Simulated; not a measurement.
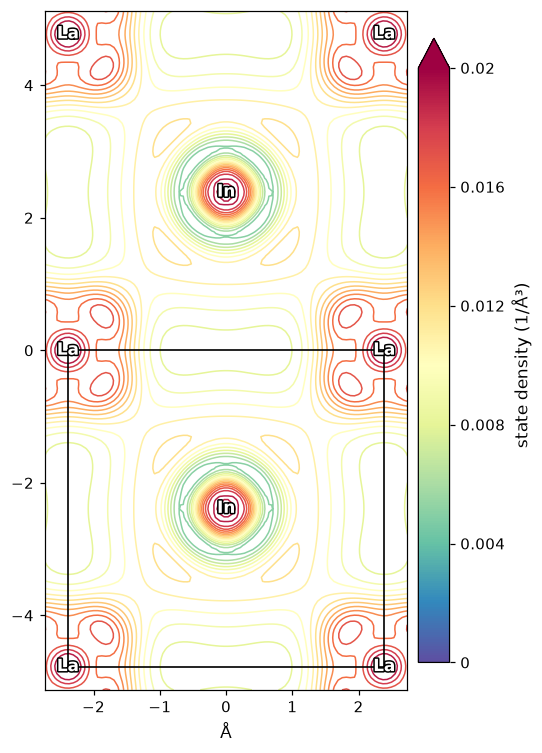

Figure 1: LaIn3. Density of the Kohn–Sham states from −1.2 to 0.0 eV about the Fermi level (the filled states just under the Fermi level), scaled to one electron a cell: a map on the (010) plane of the conventional cell.

Space group Pm-3m. The cell comes from a database of computed structures, not from a measurement.

Computed with an electronic-structure code, DFT PBE, scalar-relativistic, plane waves, PAW.

In a PAW calculation such maps are meaningful between the atoms, not at the nuclei.

Input

```
crystal:
  lattice:
    - [4.77405039, 0.0, 0.0]
    - [0.0, 4.77405039, 0.0]
    - [0.0, 0.0, 4.77405039]
  atoms:
    - { symbol: La, position: [0.0, 0.0, 0.0] }
    - { symbol: In, position: [0.5, 0.0, 0.5] }
    - { symbol: In, position: [0.0, 0.5, 0.5] }
    - { symbol: In, position: [0.5, 0.5, 0.0] }
basis:
  ecutwfc: 420
  fft_grid_basis: typed
kpoints:
  mp_grid: { grid: [8, 8, 8] }
hamiltonian:
  xc: pbe
  pseudopotentials: { kind: paw }
scf:
  occupations: { method: gaussian, width: 0.05 }
  n_extra_bands: 6
output:
  forces: true
  stress: false
  eigenvalues: true
  bader: false
  write_density: false
  volumetric_format: npy
  band_densities:
    - { e_range: [-0.25, 0.25] }
    - { e_range: [-1.2, 0.0] }
    - { e_range: [0.0, 1.2] }
    - { e_range: [-8.41, -5.59] }
    - { e_range: [-5.59, -2.8] }
    - { e_range: [-14.57, -14.04] }
    - { e_range: [-16.54, -16.29] }
  dos:
    e_range: [-30, 8]
    de: 0.02
    method: { smearing: { sigma: 0.03, scheme: gaussian } }
    projected: { site_lists: { In: [In], La: [La] } }
checkpoint:
  read: start.run
  write: ck
  compress: false
  write_wavefunctions: false
  write_every: 100000
```

Run with:

```sh
dft run input.yaml --threads 1 --pin off --max-ram 2560MiB --backend cpu --events-out ev --progress --plain --runs-dir out
```

The picture shows the conventional cell (a = 4.77 Å, b = 4.77 Å, c = 4.77 Å, α = 90.00°, β = 90.00°, γ = 90.00°).

### Which atoms and orbitals make up these states?

Projected on a minimal set of atomic orbitals (Löwdin), they are In 5p (55 %) and La 5d (35 %). In space (atomic cells sized by Bader volumes) the density divides as In about 70 % and La about 30 %.

The run took 13 s on 1 thread of Arm Neoverse N1, on a shared host, peak memory 0.4 GiB.
